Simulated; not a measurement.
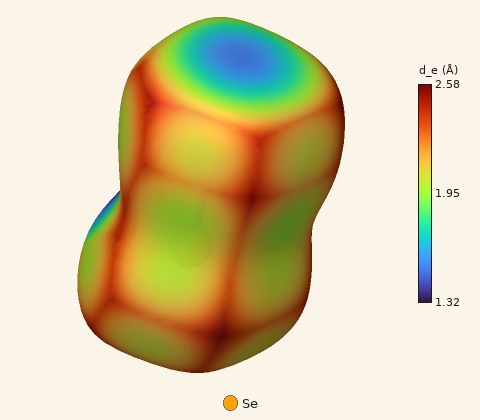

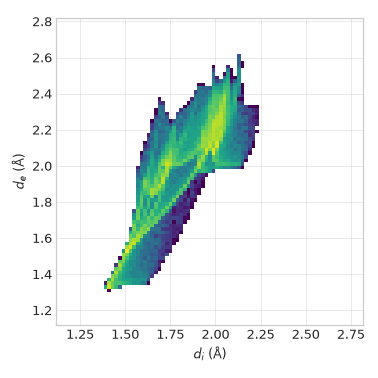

Hirshfeld surface computed for one Se₂ unit (covalently bonded non-metal atoms) in ZrSe₃ (P2_1/m), coloured by d_e. The second picture is its fingerprint plot, coloured by area on a logarithmic scale (dark little, yellow much).

The surface is where the fragment's share of the procrystal density (the sum of the densities of spherically averaged neutral Hartree-Fock atoms) equals one half. d_i and d_e are the distances from the surface to the nearest nucleus inside and outside. From Rb on the atoms have core potentials, so only their outer electrons count.

Origin of the cell: the end point of a relaxation with the program, DFT, PBEsol, plane waves, PAW.

```
CELL_PARAMETERS angstrom
5.38136 0.00000 0.00000
0.00000 3.72117 0.00000
-1.22516 0.00000 9.38570
ATOMIC_POSITIONS crystal
Zr 0.28559 0.25000 0.65646
Zr 0.71441 0.75000 0.34354
Se 0.10613 0.75000 0.82807
Se 0.89387 0.25000 0.17193
Se 0.54669 0.75000 0.82509
Se 0.45331 0.25000 0.17491
Se 0.23697 0.75000 0.44402
Se 0.76303 0.25000 0.55598
```

What is the shortest distance from the fragment to an atom outside it?

Answer. Se–Zr, 2.72 Å.

How is the surface shared among contacts (nearest atom inside ··· nearest atom outside)?

Answer. Se···Se 73 %, Se···Zr 27 %. The surface faces 18 neighbours with more than 2 % of its area each: 16 Se + 2 Zr.

Give the size and shape of the surface.

Answer. It encloses about 44.7 Å³, has an area of about 68 Å² and a globularity of 0.90 (1 for a sphere).

Where does the fingerprint reach closest to the origin?

Answer. The smallest d_i + d_e is about 2.7 Å, which belongs to the shortest contact, Se···Zr at 2.72 Å; d_e runs from 1.32 to 2.58 Å.

The PBEsol relaxation behind this (8 atoms in its input) took 34 s on 2 threads of AMD EPYC 7R13 (Zen 3), with a peak memory of 0.99 GiB. The command was `dft run input.yaml --threads 2 --pin off --max-ram 20275MiB --backend cpu --events-out ev --progress --plain --runs-dir out`. The host was shared, and the program was a development build.
